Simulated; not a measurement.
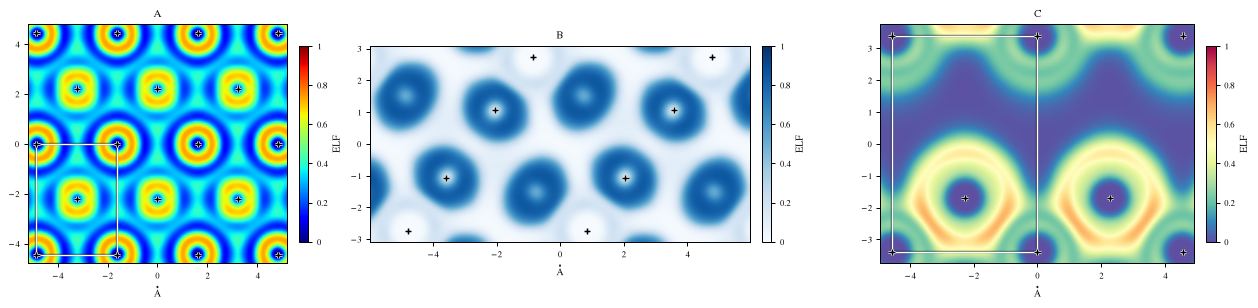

The ELF of 3 systems, each on a plane through atoms (crosses mark nuclei in the plane).

Method: DFT r2SCAN, scalar-relativistic, plane waves, PAW.

System 1: TaRu, the (110) plane of the conventional cell. Space group P4/mmm; changed on purpose from its base cell (strain -0.015 along x and y, +0.015 along z, atoms carried along); computed pressure about −4 GPa in this cell; computed without spin polarisation.

```
Ta Ru
1.0
     3.13919    0.00000    0.00000
     0.00000    3.13919    0.00000
     0.00000    0.00000    3.23481
Ta Ru
1 1
Direct
  0.50000 0.50000 0.50000
  0.00000 0.00000 0.00000
```

System 2: SnO$_{2}$, the (11̄0) plane of the conventional cell. Space group P2₁/c; changed on purpose from its base cell (strain +0.0375 x Voigt [0, 0, 0, 0, 1, 0], atoms carried along).

```
Sn O
1.0
     0.06001    0.00000    3.20057
     0.00000   -4.76022    0.00000
     4.70021    0.00000   -3.11131
Sn O
2 4
Direct
  0.00000 0.00000 0.00000
  0.00000 0.50000 0.50000
  0.30589 0.69411 0.30589
  0.69411 0.19411 0.19411
  0.69411 0.30589 0.69411
  0.30589 0.80589 0.80589
```

System 3: InSb, the (100) plane of the conventional cell. Space group I-4m2; changed on purpose from its base cell (strain +0.0500 x Voigt [1, 0, 0, 0, 0, 0], atoms carried along).

```
In Sb
1.0
     0.00000    3.23910   -3.23910
     0.00000   -3.23910   -3.23910
    -6.80211    0.00000    0.00000
In Sb
2 2
Cartesian
  -3.4011 0.0000 -3.2391
  0.0000 0.0000 0.0000
  -1.7005 -1.6196 -1.6196
  -5.1016 1.6196 -1.6196
```

### Match each panel to its system.

Panel A is system 1, TaRu: the plane holds Ta and Ru. Ta–Ru (2.75 Å): the ELF is about 0.30 at the midpoint (no localised pair shows between them). Panel B is system 2, SnO$_{2}$: the plane holds Sn and O. Sn–O (2.06 Å): the ELF peaks at about 0.80 in the valence shell of O, 0.6 Å from its nucleus, and is about 0.25 at the midpoint (no localised pair shows between them). Panel C is system 3, InSb: the plane holds In and Sb. In–Sb (2.85 Å): the ELF peaks at about 0.70 between the atoms.

Cost: 3 timed runs behind this (r2SCAN single point; inputs of 2 to 6 atoms) needed 15 to 47 s of wall time each, on one thread of Arm Neoverse V1 or Intel Xeon 6975P-C (Granite Rapids). Launch command: `dft run input.yaml --threads 1 --pin off --max-ram 2560MiB --backend cpu --events-out ev --progress --plain --runs-dir out`. The hosts were shared with other jobs. The program was a development build.
